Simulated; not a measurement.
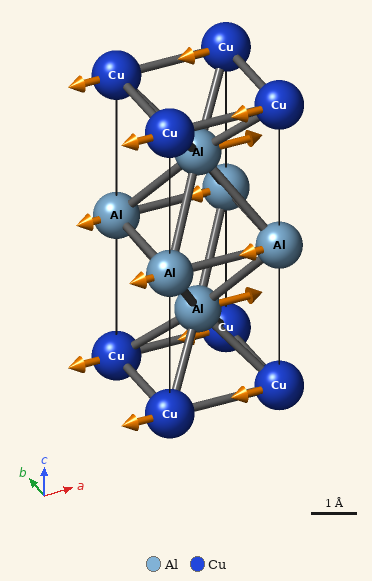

Lattice vibrations of solid Al3Cu, at the zone centre. The optical levels lie at 94 (×2), 170 (×2), 200, 208 (×2), 258, 296 cm⁻¹. One mode is drawn. Displacements are drawn as orange arrows; their common scale and sign are arbitrary. The picture is a ball-and-stick view of the cell of the calculation, seen from a free direction.

The calculation used an electronic-structure code, DFT LDA, scalar-relativistic, plane waves, PAW. (plane-wave cutoff 420 eV; k-point mesh 16 × 16 × 6; occupations fermi dirac; smearing width 0.15 eV; no spin polarisation)

The frequencies depend somewhat on the k-mesh and the smearing.

### Which of these frequencies is the drawn mode's?

The level at 208 cm⁻¹. This is the E_u mode (doubly degenerate; one member of the set is drawn), optical level 4 of 6, counted from below, infrared-active by symmetry. The Al (2h) sublattice moves against the Cu and Al (1b) sublattices, along a; the kinetic energy is shared as Al 70 %, Cu 30 %. In this calculation the crystal has no gap, so free carriers would screen its infrared response.

The LDA phonon run behind this took 9.1 min of wall time on 2 threads of Intel Xeon 6975P-C (Granite Rapids), with a peak memory of 2.9 GiB. Launch command: `dft run input.yaml --threads 2 --pin off --max-ram 6144MiB --backend cpu --events-out ev --progress --plain --runs-dir out`. The host was shared with other jobs. The program was a development build.
